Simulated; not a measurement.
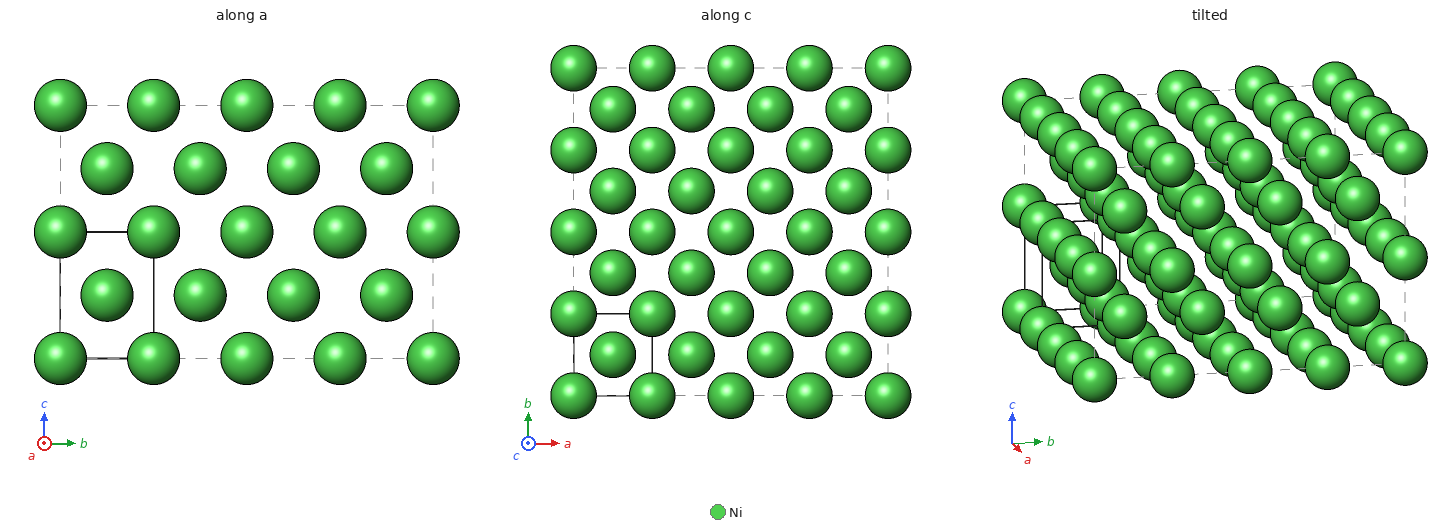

A spheres-only rendering, viewed along the a axis, along the c axis and slightly off an axis. Solid lines give the conventional unit cell, repeated here 4×4×2 times.

Describe the crystal.

The element is nickel. It belongs to space group Immm (No. 71) and has a body-centred orthorhombic lattice. The cell holds two atoms. About every Ni there are twelve Ni in a cuboctahedral arrangement.

The structure was taken from a structure based on an entry of the Materials Project. It was relaxed with the program, DFT PBE, scalar-relativistic, plane waves, PAW under a constraint or pressure on the cell, so some stress remains.

At this level of theory the cell isn't at rest (compressed, at 6 GPa), so its distances can differ from those at equilibrium, the more so the softer the solid.

Run time: the PBE cell relaxation behind this (3 atoms in its input) took 2.3 min of wall time on 4 threads of Arm Neoverse V1, with a peak memory of 1.2 GiB. The host was shared, and the program was a development build.
